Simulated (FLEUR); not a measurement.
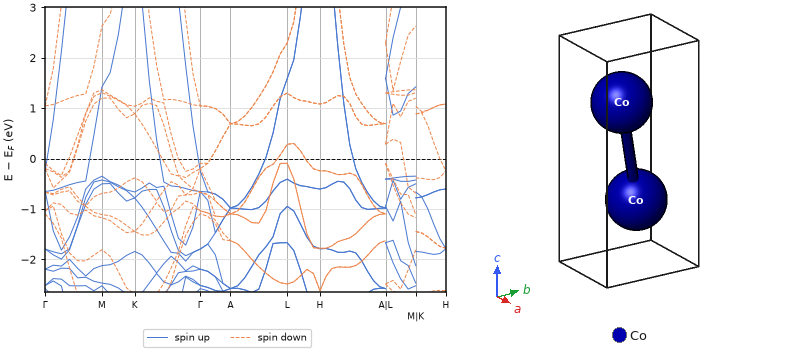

Describe the figure.

Band structure of hcp Co, space group P6_3/mmc (No. 194), 2 atoms in the cell (a = 2.472 Å, c = 4.021 Å (hexagonal axes)), beside the structure. Computed with FLEUR: LDA, all-electron, collinear spin, ferromagnetic start, no spin-orbit coupling, 12×12×7 k mesh, Fermi-Dirac smearing of 0.05 eV. Energies are counted from the Fermi level.

A metal: 2 spin-up and 4 spin-down bands cross the Fermi level along this path. Bands cross the Fermi level on Γ–M, K–Γ, Γ–A, A–L, L–H, H–A, L–M and K–H, and not on M–K. At L the nearest levels lie 0.09 eV below and 0.28 eV above the Fermi level.

The run ends ferromagnetic, with 3.09 μB a cell. Bands are joined in order of energy, so crossings between the computed points show as kinks or gaps.

Cost: the LDA band structure behind this (2 atoms in its input) took 50 s of wall time on one thread of Intel Xeon 6975P-C (Granite Rapids). The command was `inpgen -f crystal.txt -profile fastHighL; fleur_MPI; fleur_MPI (bands)`. The host was shared, so the time is rough.
